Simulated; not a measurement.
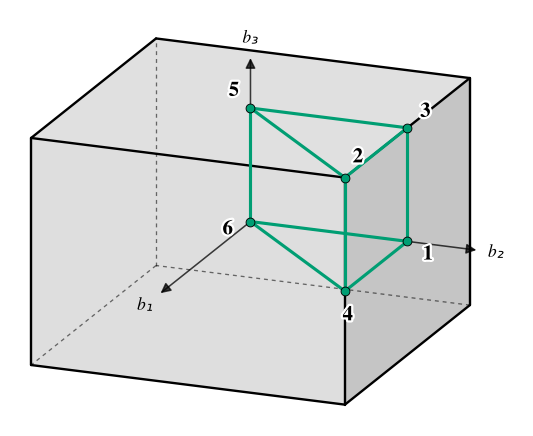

Crystal: AlGaP2, coordinates from a relaxation with DFT, PBEsol, plane waves, PAW. The first Brillouin zone of a primitive tetragonal lattice (tP; extended symbol tP1) is drawn with its special points numbered. Symmetry computed with spglib at a tolerance of 0.002 Å; standard conventional cell.

a = 3.861 Å, b = 3.861 Å, c = 5.446 Å, α = 90.00°, β = 90.00°, γ = 90.00°.

Labels and path follow the convention of Hinuma et al. (2017), as computed by seekpath; the arrows show the directions of the reciprocal primitive vectors b₁, b₂, b₃, in which coordinates are given.

Q: Which special point is each number?

A:
```csv
no.,label,coordinates
1,X,"(0, 1/2, 0)"
2,A,"(1/2, 1/2, 1/2)"
3,R,"(0, 1/2, 1/2)"
4,M,"(1/2, 1/2, 0)"
5,Z,"(0, 0, 1/2)"
6,Γ,"(0, 0, 0)"
```

Time and hardware: the PBEsol relaxation behind this (4 atoms in its input) took 24 s of wall time on 2 threads of Intel Xeon Platinum 8488C (Sapphire Rapids), with a peak memory of 0.54 GiB. The host was shared, so the time is rough. The program was a development build.
